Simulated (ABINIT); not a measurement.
# Run report: BaH2, optical-spectrum calculation (part 2 of 2)

The same run, continued: BaH2 (P6₃/mmc, 6 atoms in the cell); Kohn-Sham DFT of a periodic cell, LDA, PseudoDojo NC SR LDA v0.4.1 standard, no spin polarisation (ABINIT 10.8.3); cutoff 761.92 eV, 8×8×6 k-mesh, fixed occupations. The structure derives from a Materials Project entry.

Output, continued
```
 Mean square residual over all n,k,spin=   38.754E-19; max=  14.342E-18
 reduced coordinates (array xred) for    6 atoms
       0.333333333333      0.666666666667      0.250000000000
       0.666666666667      0.333333333333      0.750000000000
       0.000000000000      0.000000000000      0.000000000000
       0.000000000000      0.000000000000      0.500000000000
       0.666666666667      0.333333333333      0.250000000000
       0.333333333333      0.666666666667      0.750000000000
 rms dE/dt=  6.7166E-28; max dE/dt=  1.6156E-27; dE/dt below (all hartree)
    1      -0.000000000000      0.000000000000      0.000000000000
    2      -0.000000000000      0.000000000000      0.000000000000
    3       0.000000000000      0.000000000000      0.000000000000
    4       0.000000000000      0.000000000000      0.000000000000
    5      -0.000000000000     -0.000000000000      0.000000000000
    6       0.000000000000      0.000000000000      0.000000000000

 cartesian coordinates (angstrom) at end:
    1     -0.00000000003528     2.57615136344636     1.51382314647620
    2      2.23101252462782     1.28807568172318     4.54146943942860
    3      0.00000000000000     0.00000000000000     0.00000000000000
    4      0.00000000000000     0.00000000000000     3.02764629295240
    5      2.23101252462782     1.28807568172318     1.51382314647620
    6     -0.00000000003528     2.57615136344636     4.54146943942860

 cartesian forces (hartree/bohr) at end:
    1      0.00000000000000     0.00000000000000    -0.00000000000000
    2      0.00000000000000     0.00000000000000    -0.00000000000000
    3     -0.00000000000000    -0.00000000000000    -0.00000000000000
    4     -0.00000000000000    -0.00000000000000    -0.00000000000000
    5      0.00000000000000     0.00000000000000    -0.00000000000000
    6     -0.00000000000000    -0.00000000000000    -0.00000000000000
 frms,max,avg= 9.7300411E-29 2.3417994E-28   0.000E+00  0.000E+00  0.000E+00 h/b

 cartesian forces (eV/Angstrom) at end:
    1      0.00000000000000     0.00000000000000    -0.00000000000000
    2      0.00000000000000     0.00000000000000    -0.00000000000000
    3     -0.00000000000000    -0.00000000000000    -0.00000000000000
    4     -0.00000000000000    -0.00000000000000    -0.00000000000000
    5      0.00000000000000     0.00000000000000    -0.00000000000000
    6     -0.00000000000000    -0.00000000000000    -0.00000000000000
 frms,max,avg= 5.0033883E-27 1.2042017E-26   0.000E+00  0.000E+00  0.000E+00 e/A
 length scales=  8.432005310100  8.432005310300 11.442844599600 bohr
              =  4.462025049291  4.462025049397  6.055292585905 angstroms
 Fermi (or HOMO) energy (hartree) =   0.14973   Average Vxc (hartree)=  -0.33744
 Eigenvalues (hartree) for nkpt=  30  k points:
 kpt#   1, nband= 12, wtk=  0.00521, kpt=  0.0000  0.0000  0.0833 (reduced coord)
  -0.84957   -0.84335   -0.32682   -0.29689   -0.29689   -0.28795   -0.28795   -0.28682
  -0.01038    0.03997    0.12989    0.14973
 prteigrs : prtvol=0 or 1, do not print more k-points.

--- !EnergyTerms
iteration_state     : {dtset: 1, }
comment             : Components of total free energy in Hartree
kinetic             :  1.50384997812459E+01
hartree             :  6.43342863222659E+00
xc                  : -1.46507824018968E+01
Ewald energy        : -4.52642621306914E+01
psp_core            :  1.81628276062512E+00
local_psp           : -2.87893885655612E+01
non_local_psp       :  6.66699601108044E+00
total_energy        : -5.87492259129714E+01
total_energy_eV     : -1.59864787797026E+03
band_energy         : -6.39441957353847E+00
...

 Cartesian components of stress tensor (hartree/bohr^3)
  sigma(1 1)=  1.13243973E-04  sigma(3 2)=  0.00000000E+00
  sigma(2 2)=  1.13243973E-04  sigma(3 1)=  0.00000000E+00
  sigma(3 3)=  1.11671362E-04  sigma(2 1)=  3.68529569E-14

-Cartesian components of stress tensor (GPa)         [Pressure= -3.3163E+00 GPa]
- sigma(1 1)=  3.33175271E+00  sigma(3 2)=  0.00000000E+00
- sigma(2 2)=  3.33175271E+00  sigma(3 1)=  0.00000000E+00
- sigma(3 3)=  3.28548491E+00  sigma(2 1)=  1.08425143E-09

================================================================================
== DATASET  2 ==================================================================

--- !DatasetInfo
iteration_state: {dtset: 2, }
dimensions: {natom: 6, nkpt: 30, mband: 22, nsppol: 1, nspinor: 1, nspden: 1, mpw: 5009, }
cutoff_energies: {ecut:  28.0, pawecutdg:  -1.0, }
electrons: {nelect:   2.40000000E+01, charge:   0.00000000E+00, occopt:   1.00000000E+00, tsmear:   1.00000000E-02, }
meta: {optdriver: 0, ionmov: 0, optcell: 0, iscf: -2, paral_kgb: 0, }
...

 mkfilename : getden/=0, take file _DEN from output of DATASET   1.

 Exchange-correlation functional for the present dataset will be:
  LDA: Perdew-Wang 92 LSD fit to Ceperley-Alder data - ixc=7
  J.P.Perdew and Y.Wang, PRB 45, 13244 (1992)

 Real(R)+Recip(G) space primitive vectors, cartesian coordinates (Bohr,Bohr^-1):
 R(1)=  8.4320053  0.0000000  0.0000000  G(1)=  0.1185958  0.0684713  0.0000000
 R(2)= -4.2160027  7.3023308  0.0000000  G(2)=  0.0000000  0.1369426  0.0000000
 R(3)=  0.0000000  0.0000000 11.4428446  G(3)=  0.0000000  0.0000000  0.0873909
 Unit cell volume ucvol=  7.0457361E+02 bohr^3
 Angles (23,13,12)=  9.00000000E+01  9.00000000E+01  1.20000000E+02 degrees

 getcut: wavevector=  0.0000  0.0000  0.0000  ngfft=  45  45  60
         ecut(hartree)=     28.000   => boxcut(ratio)=   2.19067
--------------------------------------------------------------------------------

================================================================================
 Non-SCF case, kpt    1 (  0.00000  0.00000  0.08333), residuals and eigenvalues=
  5.87E-13  3.25E-13  2.81E-13  4.49E-13  1.82E-13  4.12E-13  4.14E-13  6.45E-13
  7.08E-13  7.19E-13  9.97E-13  1.32E-13  9.45E-14  7.98E-13  6.30E-13  9.69E-13
  3.71E-13  3.83E-13  5.42E-13  3.04E-11  1.17E-10  3.15E-11
 -8.4957E-01 -8.4335E-01 -3.2682E-01 -2.9689E-01 -2.9689E-01 -2.8795E-01
 -2.8795E-01 -2.8682E-01 -1.0378E-02  3.9969E-02  1.2989E-01  1.4973E-01
  2.4489E-01  2.4489E-01  2.8104E-01  2.8104E-01  2.8740E-01  2.8740E-01
  3.0808E-01  3.5880E-01  3.5880E-01  3.6445E-01
 prteigrs : prtvol=0 or 1, do not print more k-points.

--- !ResultsGS
iteration_state: {dtset: 2, }
comment   : Summary of ground state results
lattice_vectors:
- [  8.4320053,   0.0000000,   0.0000000, ]
- [ -4.2160027,   7.3023308,   0.0000000, ]
- [  0.0000000,   0.0000000,  11.4428446, ]
lattice_lengths: [   8.43201,    8.43201,   11.44284, ]
lattice_angles: [ 90.000,  90.000, 120.000, ] # degrees, (23, 13, 12)
lattice_volume:   7.0457361E+02
convergence: {deltae:  0.000E+00, res2:  0.000E+00, residm:  9.994E-13, diffor:  0.000E+00, }
etotal    :  -5.87492259E+01
entropy   :   0.00000000E+00
fermie    :   1.49726756E-01
cartesian_stress_tensor: null
pressure_GPa: null
xred      :
- [  3.3333E-01,   6.6667E-01,   2.5000E-01, Ba]
- [  6.6667E-01,   3.3333E-01,   7.5000E-01, Ba]
- [  0.0000E+00,   0.0000E+00,   0.0000E+00,  H]
- [  0.0000E+00,   0.0000E+00,   5.0000E-01,  H]
- [  6.6667E-01,   3.3333E-01,   2.5000E-01,  H]
- [  3.3333E-01,   6.6667E-01,   7.5000E-01,  H]
cartesian_forces: null
force_length_stats: {min: null, max: null, mean: null, }
...

 Integrated electronic density in atomic spheres:
 ------------------------------------------------
 Atom  Sphere_radius  Integrated_density
    1        2.00000          5.26244060
    2        2.00000          5.26244060
    3        2.00000          1.11479431
    4        2.00000          1.11479431
    5        2.00000          1.23487005
    6        2.00000          1.23487005
================================================================================

 ----iterations are completed or convergence reached----

 Mean square residual over all n,k,spin=   45.623E-14; max=  99.939E-14
 reduced coordinates (array xred) for    6 atoms
       0.333333333333      0.666666666667      0.250000000000
       0.666666666667      0.333333333333      0.750000000000
       0.000000000000      0.000000000000      0.000000000000
       0.000000000000      0.000000000000      0.500000000000
       0.666666666667      0.333333333333      0.250000000000
       0.333333333333      0.666666666667      0.750000000000

 cartesian coordinates (angstrom) at end:
    1     -0.00000000003528     2.57615136344636     1.51382314647620
    2      2.23101252462782     1.28807568172318     4.54146943942860
    3      0.00000000000000     0.00000000000000     0.00000000000000
    4      0.00000000000000     0.00000000000000     3.02764629295240
    5      2.23101252462782     1.28807568172318     1.51382314647620
    6     -0.00000000003528     2.57615136344636     4.54146943942860
 length scales=  8.432005310100  8.432005310300 11.442844599600 bohr
              =  4.462025049291  4.462025049397  6.055292585905 angstroms
 Eigenvalues (hartree) for nkpt=  30  k points:
 kpt#   1, nband= 22, wtk=  0.00521, kpt=  0.0000  0.0000  0.0833 (reduced coord)
  -0.84957   -0.84335   -0.32682   -0.29689   -0.29689   -0.28795   -0.28795   -0.28682
  -0.01038    0.03997    0.12989    0.14973    0.24489    0.24489    0.28104    0.28104
   0.28740    0.28740    0.30808    0.35880    0.35880    0.36445
 prteigrs : prtvol=0 or 1, do not print more k-points.

================================================================================
== DATASET  3 ==================================================================

--- !DatasetInfo
iteration_state: {dtset: 3, }
dimensions: {natom: 6, nkpt: 30, mband: 18, nsppol: 1, nspinor: 1, nspden: 1, mpw: 5009, }
cutoff_energies: {ecut:  28.0, pawecutdg:  -1.0, }
electrons: {nelect:   2.40000000E+01, charge:   0.00000000E+00, occopt:   1.00000000E+00, tsmear:   1.00000000E-02, }
meta: {optdriver: 8, wfk_task: 7, }
...

 mkfilename : getwfk/=0, take file _WFK from output of DATASET   2.

 Exchange-correlation functional for the present dataset will be:
  LDA: Perdew-Wang 92 LSD fit to Ceperley-Alder data - ixc=7
  J.P.Perdew and Y.Wang, PRB 45, 13244 (1992)

--------------------------------------------------------------------------------

 Computation of velocity matrix elements (DDK)

 Parameters extracted from the Abinit header:
    ecut:     28.0
    nkpt:    384
    mband:   22
    nsppol:  1
    nspinor: 1
    useylm:  0
    inclvkb: 2
    bmin: 1, bmax: 22
    Computing diagonal and off-diagonal matrix elements
    Between band index bmin: 1, bmax: 22

== END DATASET(S) ==============================================================
================================================================================

 -outvars: echo values of variables after computation  --------
            acell      8.4320053101E+00  8.4320053103E+00  1.1442844600E+01 Bohr
           etotal1    -5.8749225913E+01
           etotal3     0.0000000000E+00
            fcart1     8.5156341791E-29  4.9165036856E-29 -0.0000000000E+00
                       8.5156341791E-29  4.9165036856E-29 -0.0000000000E+00
                      -4.2578170896E-29 -2.4582518428E-29 -0.0000000000E+00
                      -4.2578170896E-29 -2.4582518428E-29 -0.0000000000E+00
                       1.4902359814E-28  1.5978636978E-28 -0.0000000000E+00
                      -2.3417993993E-28 -2.0895140663E-28 -0.0000000000E+00
            fcart3     0.0000000000E+00  0.0000000000E+00  0.0000000000E+00
                       0.0000000000E+00  0.0000000000E+00  0.0000000000E+00
                       0.0000000000E+00  0.0000000000E+00  0.0000000000E+00
                       0.0000000000E+00  0.0000000000E+00  0.0000000000E+00
                       0.0000000000E+00  0.0000000000E+00  0.0000000000E+00
                       0.0000000000E+00  0.0000000000E+00  0.0000000000E+00
            rprim      1.0000000000E+00  0.0000000000E+00  0.0000000000E+00
                      -5.0000000000E-01  8.6602540380E-01  0.0000000000E+00
                       0.0000000000E+00  0.0000000000E+00  1.0000000000E+00
           strten1     1.1324397295E-04  1.1324397273E-04  1.1167136232E-04
                       0.0000000000E+00  0.0000000000E+00  3.6852956893E-14
           strten3     0.0000000000E+00  0.0000000000E+00  0.0000000000E+00
                       0.0000000000E+00  0.0000000000E+00  0.0000000000E+00
           xangst     -3.5277914134E-11  2.5761513634E+00  1.5138231465E+00
                       2.2310125246E+00  1.2880756817E+00  4.5414694394E+00
                       0.0000000000E+00  0.0000000000E+00  0.0000000000E+00
                       0.0000000000E+00  0.0000000000E+00  3.0276462930E+00
                       2.2310125246E+00  1.2880756817E+00  1.5138231465E+00
                      -3.5277914134E-11  2.5761513634E+00  4.5414694394E+00
             xred      3.3333333333E-01  6.6666666667E-01  2.5000000000E-01
                       6.6666666667E-01  3.3333333333E-01  7.5000000000E-01
                       0.0000000000E+00  0.0000000000E+00  0.0000000000E+00
                       0.0000000000E+00  0.0000000000E+00  5.0000000000E-01
                       6.6666666667E-01  3.3333333333E-01  2.5000000000E-01
                       3.3333333333E-01  6.6666666667E-01  7.5000000000E-01
 Calculation completed.
```

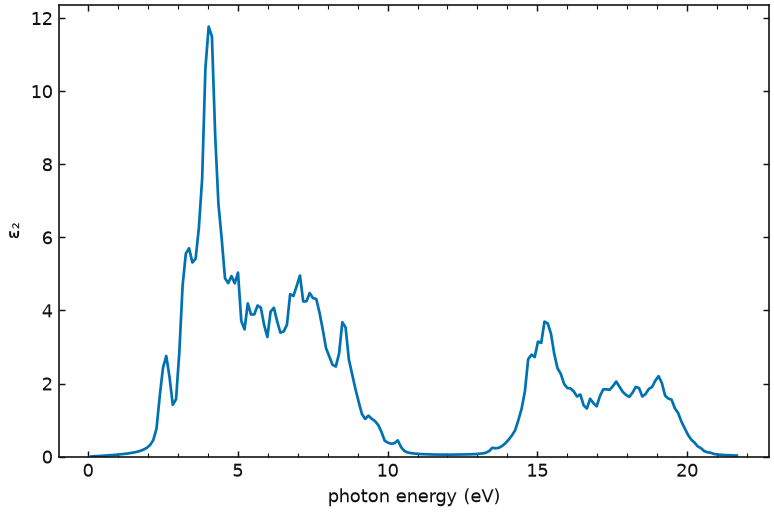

*Imaginary part of the dielectric function (first component that the program prints).*

The highest peak, 11.8, lies at 4.03 eV.

This output came from the following input.

Input file
```
# Datasets
ndtset 3

# Pseudopotentials
pp_dirpath "./"
pseudos "Ba.upf, H.upf"

# Structure
acell 8.4320053101 8.4320053103 11.4428445996
rprim
     1.0000000000     0.0000000000     0.0000000000
    -0.5000000000     0.8660254038     0.0000000000
     0.0000000000     0.0000000000     1.0000000000
ntypat 2
znucl 56 1
natom 6
typat 1 1 2 2 2 2
xred
            1/3            2/3            1/4
            2/3            1/3            3/4
            0.0            0.0            0.0
            0.0            0.0            1/2
            2/3            1/3            1/4
            1/3            2/3            3/4

# Plane-wave basis
ecut 28.0

# k points
ngkpt 8 8 6
nshiftk 1
shiftk 0.0 0.0 0.5
istwfk *1

# Exchange and correlation
ixc 7

# Bands and occupations
occopt 1

# SCF cycle
nstep 80
diemac 6.0

# Output
iomode 3
prteig 0
prtebands 0

# Dataset 1: ground state
nband1 12
tolvrs1 1.0e-12
prtden1 1
prtwf1 0
kptopt1 1

# Dataset 2: empty bands at fixed density
iscf2 -2
getden2 1
nband2 22
nbdbuf2 4
tolwfr2 1.0e-12
nstep2 120
prtden2 0
kptopt2 1

# Dataset 3: wave functions and velocity matrix elements in the full zone
optdriver3 8
wfk_task3 "wfk_optics_fullbz"
getwfk3 2
nband3 18
kptopt3 1
prtevk3 1
inclvkb3 2
```

File optic.abi
```
&FILES
 ddkfile_1 = 'runo_DS3_1_EVK.nc',
 ddkfile_2 = 'runo_DS3_2_EVK.nc',
 ddkfile_3 = 'runo_DS3_3_EVK.nc',
 wfkfile = 'runo_DS3_WFK.nc'
/
&PARAMETERS
 broadening = 0.003675,
 domega = 0.002,
 maxomega = 0.8,
 scissor = 0.000000,
 tolerance = 0.002
/
&COMPUTATIONS
 num_lin_comp = 2,
 lin_comp = 11,33,
 num_nonlin_comp = 0
/
```

Command:
```bash
abinit run.abi > log 2>&1
optic optic.abi > optic.log 2>&1
```

Results in brief

| quantity | value |
| --- | --- |
| outcome | converged |
| space group (tolerance 0.01 Å) | P6₃/mmc (194) |
| electrons treated | 24 |
| free energy | −1598.6479 eV |
| Fermi energy | 4.074 eV |
| pressure | −3.32 GPa |
| largest force (length of the vector) | under 0.001 eV/Å |
| hardware | 1 thread of Arm Neoverse V2, 24 GiB of memory available, shared host |
| wall time | 2.3 min |
| peak memory | 0.74 GiB |

Points of doubt noted for this run: dojo041 ba apart from other sets.
